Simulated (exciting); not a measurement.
# NbW (Cmmm) in exciting: reference runs

Reference runs on NbW: the cell as given.

Program: exciting sodium. These are calculated values, not measurements. Logs are shortened: lines on timing, memory, paths and dates and some standing lists are left out, and cuts for length are marked.

### 1 The crystal as given

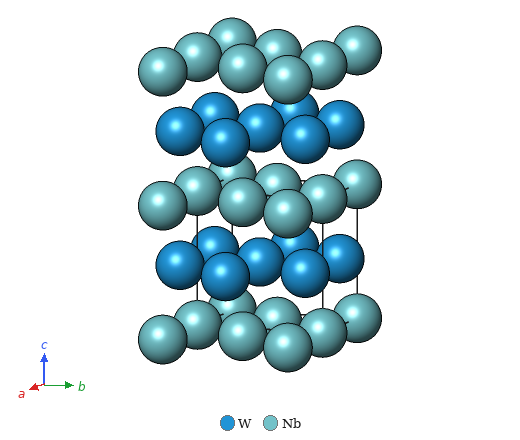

The structure, seen slightly off an axis (tungsten blue, niobium teal).

The cell comes from a database or a generator and needn't be the stable form of this composition.

### 2 Single point, PBEsol

Contents of input.xml:

```xml
<input>
  <title>NbW</title>
  <structure speciespath="./" tshift="false">
    <crystal scale="1">
      <basevect>3.056498308459 -4.296532073481 0.000000000000</basevect>
      <basevect>3.056498308459 4.296532073481 0.000000000000</basevect>
      <basevect>0.000000000000 0.000000000000 8.689895500135</basevect>
    </crystal>
    <species speciesfile="W.xml" rmt="2.3">
      <atom coord="0.500000000000 0.500000000000 0.500000000000"/>
    </species>
    <species speciesfile="Nb.xml" rmt="2.3">
      <atom coord="0.000000000000 0.000000000000 0.000000000000"/>
    </species>
  </structure>
  <groundstate do="fromscratch" ngridk="10 10 6" rgkmax="9" gmaxvr="14" lmaxapw="10" lmaxmat="10" lmaxvr="8" xctype="GGA_PBE_SOL" stype="Fermi Dirac" swidth="0.00183747" nempty="18" ValenceRelativity="iora*" epsengy="1e-05" epspot="1e-05" maxscl="60" tforce="true" outputlevel="normal"/>
</input>
```

Potentials or basis: all-electron LAPW+lo, shipped species files, valence relativity iora*.

Command:

```bash
OMP_NUM_THREADS=1 exciting_smp
```

INFO.OUT:

```text
================================================================================
EXCITING SODIUM started
[... 10 lines left out ...]

 Lattice vectors (cartesian) :
      3.0564983085     -4.2965320735      0.0000000000
      3.0564983085      4.2965320735      0.0000000000
      0.0000000000      0.0000000000      8.6898955001

 Reciprocal lattice vectors (cartesian) :
      1.0278404686     -0.7311926456      0.0000000000
      1.0278404686      0.7311926456     -0.0000000000
     -0.0000000000      0.0000000000      0.7230449787

 Unit cell volume                           :     228.2373769417
 Brillouin zone volume                      :       1.0868080275

 Species :    1 (W)
     parameters loaded from                 :    W.xml
     name                                   :    tungsten
     nuclear charge                         :     -74.00000000
     electronic charge                      :      74.00000000
     atomic mass                            :  335119.81910000
     muffin-tin radius                      :       2.30000000
     # of radial points in muffin-tin       :     450

     atomic positions (lattice) :
       1 :   0.50000000  0.50000000  0.50000000

 Species :    2 (Nb)
     parameters loaded from                 :    Nb.xml
     name                                   :    niobium
     nuclear charge                         :     -41.00000000
     electronic charge                      :      41.00000000
     atomic mass                            :  169357.97030000
     muffin-tin radius                      :       2.30000000
     # of radial points in muffin-tin       :     400

     atomic positions (lattice) :
       1 :   0.00000000  0.00000000  0.00000000

 Total number of atoms per unit cell        :       2

 Spin treatment                             :    spin-unpolarised

 Number of Bravais lattice symmetries       :       8
 Number of crystal symmetries               :       8

 k-point grid                               :      10   10    6
 Total number of k-points                   :     124
 k-point set is reduced with crystal symmetries

 R^MT_min * |G+k|_max (rgkmax)              :       9.00000000
 Species with R^MT_min                      :       1 (W)
 Maximum |G+k| for APW functions            :       3.91304348
 Maximum |G| for potential and density      :      14.00000000

 G-vector grid sizes                        :      24    24    40
 Total number of G-vectors                  :   10589

 Maximum angular momentum used for
     APW functions                          :      10
     computing H and O matrix elements      :      10
     potential and density                  :       8
     inner part of muffin-tin               :       2

 Total nuclear charge                       :    -115.00000000
 Total electronic charge                    :     115.00000000
 Total core charge                          :      74.00000000
 Total valence charge                       :      41.00000000

 Number of empty states                     :      18
 Total number of valence states             :      39

 Maximum Hamiltonian size                   :     293
 Maximum number of plane-waves              :     253
 Total number of local-orbitals             :      40

 Exchange-correlation type                  :      22
[... 23 lines left out ...]
+ SCF iteration number :    1                                                  +
++++++++++++++++++++++++++++++++++++++++++++++++++++++++++++++++++++++++++++++++
 Total energy                               :    -19964.25650433
 _______________________________________________________________
 Fermi energy                               :         0.50355326
 Kinetic energy                             :     22166.74213675
 Coulomb energy                             :    -41693.80866081
 Exchange energy                            :      -429.73512751
 Correlation energy                         :        -7.45485277

 DOS at Fermi energy (states/Ha/cell)       :        65.86984838

 Electron charges :
     core                                   :        74.00000000
     core leakage                           :         0.00001504
     valence                                :        41.00000000
     interstitial                           :         5.55018870
     charge in muffin-tin spheres :
                  atom     1     W          :        71.39064070
                  atom     2    Nb          :        38.05917059
     total charge in muffin-tins            :       109.44981130
     total charge                           :       115.00000000

++++++++++++++++++++++++++++++++++++++++++++++++++++++++++++++++++++++++++++++++
+ SCF iteration number :    2                                                  +
++++++++++++++++++++++++++++++++++++++++++++++++++++++++++++++++++++++++++++++++
 Total energy                               :    -19965.79864797
 _______________________________________________________________
 Fermi energy                               :         0.49434914
 Kinetic energy                             :     22169.24554740
 Coulomb energy                             :    -41697.66600798
 Exchange energy                            :      -429.92278728
 Correlation energy                         :        -7.45540012

 DOS at Fermi energy (states/Ha/cell)       :        36.54717244

 Electron charges :
     core                                   :        74.00000000
     core leakage                           :         0.00001448
     valence                                :        41.00000000
     interstitial                           :         5.45007502
     charge in muffin-tin spheres :
                  atom     1     W          :        70.95677875
                  atom     2    Nb          :        38.59314623
     total charge in muffin-tins            :       109.54992498
     total charge                           :       115.00000000
[... 383 lines left out ...]
++++++++++++++++++++++++++++++++++++++++++++++++++++++++++++++++++++++++++++++++
+ SCF iteration number :   16                                                  +
++++++++++++++++++++++++++++++++++++++++++++++++++++++++++++++++++++++++++++++++
 Total energy                               :    -19979.79125151
 _______________________________________________________________
 Fermi energy                               :         0.48976213
 Kinetic energy                             :     22158.46176360
 Coulomb energy                             :    -41700.67674253
 Exchange energy                            :      -430.11988813
 Correlation energy                         :        -7.45638445

 DOS at Fermi energy (states/Ha/cell)       :        41.61562061

 Electron charges :
     core                                   :        74.00000000
     core leakage                           :         0.00001424
     valence                                :        41.00000000
     interstitial                           :         5.27478159
     charge in muffin-tin spheres :
                  atom     1     W          :        71.25193883
                  atom     2    Nb          :        38.47327958
     total charge in muffin-tins            :       109.72521841
     total charge                           :       115.00000000

 RMS change in effective potential (target) :  0.320711E-08  ( 0.100000E-04)
 Absolute change in total energy   (target) :  0.203574E-06  ( 0.100000E-04)
 Charge distance                   (target) :  0.342431E-09  ( 0.100000E-04)
 Abs. change in max-nonIBS-force   (target) :   0.00000      ( 0.500000E-04)

++++++++++++++++++++++++++++++++++++++++++++++++++++++++++++++++++++++++++++++++
| Convergency criteria checked for the last 2 iterations                       +
| Convergence targets achieved. Performing final SCF iteration                 +
++++++++++++++++++++++++++++++++++++++++++++++++++++++++++++++++++++++++++++++++
 Total energy                               :    -19979.79125354
 _______________________________________________________________
 Fermi energy                               :         0.48976213
 Kinetic energy                             :     22158.46176264
 Coulomb energy                             :    -41700.67674356
 Exchange energy                            :      -430.11988818
 Correlation energy                         :        -7.45638445

 DOS at Fermi energy (states/Ha/cell)       :        41.61562156

 Electron charges :
     core                                   :        74.00000000
     core leakage                           :         0.00001424
     valence                                :        41.00000000
     interstitial                           :         5.27478158
     charge in muffin-tin spheres :
                  atom     1     W          :        71.25193884
                  atom     2    Nb          :        38.47327958
     total charge in muffin-tins            :       109.72521842
     total charge                           :       115.00000000

++++++++++++++++++++++++++++++++++++++++++++++++++++++++++++++++++++++++++++++++
+ Self-consistent loop stopped                                                 +
++++++++++++++++++++++++++++++++++++++++++++++++++++++++++++++++++++++++++++++++
 STATE.OUT is written

--------------------------------------------------------------------------------
- Writing atomic positions and forces                                          -
--------------------------------------------------------------------------------

 Atomic positions (lattice) :
 atom     1   W  :     0.50000000    0.50000000    0.50000000
 atom     2  Nb  :     0.00000000    0.00000000    0.00000000

 Total atomic forces including IBS (cartesian) :
 atom     1   W  :     0.00000000    0.00000000    0.00000000
 atom     2  Nb  :     0.00000000    0.00000000    0.00000000

 Atomic force components including IBS (cartesian) :
 atom     1   W  :     0.00000000    0.00000000    0.00000000   HF force
                 :     0.00000000    0.00000000    0.00000000   core correction
                 :     0.00000000    0.00000000    0.00000000   IBS correction
 atom     2  Nb  :     0.00000000    0.00000000    0.00000000   HF force
                 :     0.00000000    0.00000000    0.00000000   core correction
                 :     0.00000000    0.00000000    0.00000000   IBS correction

********************************************************************************
* Groundstate module stopped                                                   *
********************************************************************************

--------------------------------------------------------------------------------
- CAUTION! Warnings have been written in file WARNING.OUT !                    -
--------------------------------------------------------------------------------
================================================================================
| EXCITING SODIUM stopped                                                      =
================================================================================
```

Wall time 1.9 min (1 thread of Intel Xeon 6975P-C (Granite Rapids), shared host); peak memory 0.13 GiB.

Results:

- Free energy: -543677.8299 eV
- Band gap on the k mesh: none (metal or under the smearing width)
- All electrons inside the program's atomic spheres: W 71.25; Nb 38.47 (radii W 2.3, Nb 2.3 bohr)

Caveat: the log's total energy holds no entropy term; the free energy is that total less TS from the occupations. Spin-orbit coupling is left out, which matters for the levels of W.
